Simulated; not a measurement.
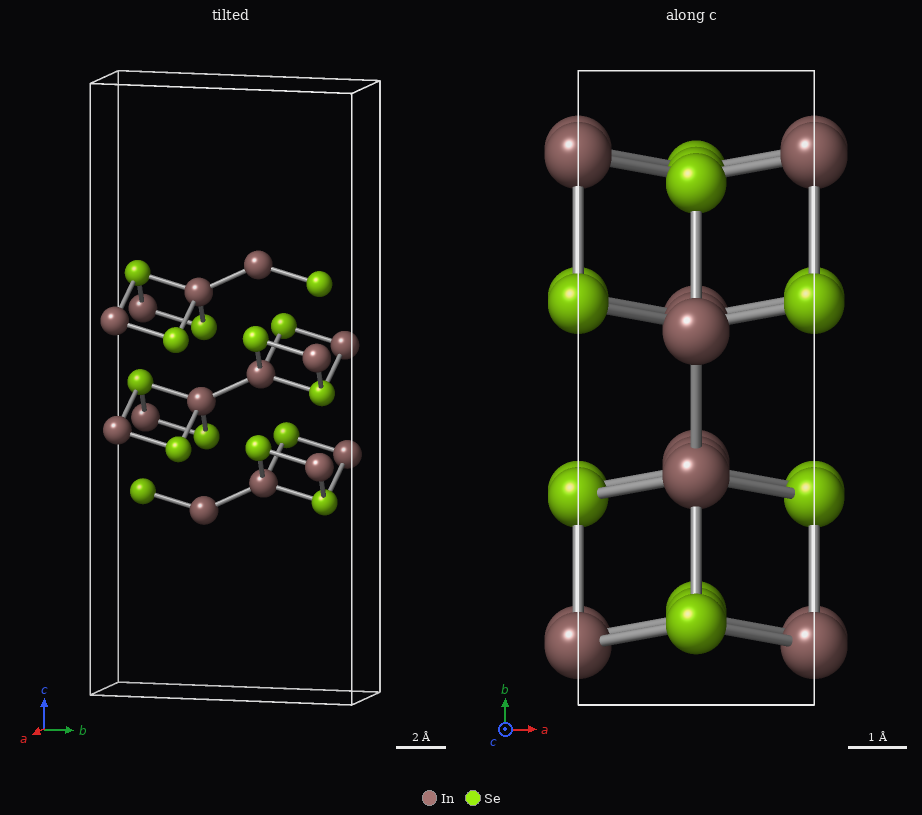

Figure: ball-and-stick view slightly off an axis and along the c axis. The simulation cell is drawn as a box. Cell: a = 4.139 Å, b = 11.123 Å, c = 25.199 Å, α = 90.00°, β = 90.00°, γ = 90.00°.

Describe the arrangement of the atoms.

The stoichiometry is InSe. Cell content: 10 In, 10 Se, that is 10 formula units. Within bonding distance, the neighbour counts come to In 2 to 4 (mean 3.6) and Se 1 to 3 (mean 2.6). The bonds build InSe chains along [100].

The cell started as a structure based on an entry of the Crystallography Open Database, from which, or from its relaxed cell, a slab was cut. Earlier steps of the study, as a rule a relaxation of our own, may have changed the cell and positions, so they can lie some per cent off the listed ones. It went into a calculation with the program.

At this level of theory the run's own cell isn't at rest (forces up to 2.0 eV/Å), so its distances can differ from those at equilibrium, the more so the softer the solid.

The PBE+D3(BJ) single point behind this (20 atoms in its input) needed 1.9 min on 2 threads of Intel Xeon Platinum 8375C (Ice Lake), with a peak memory of 3 GiB. The host was shared, and the program was a development build.
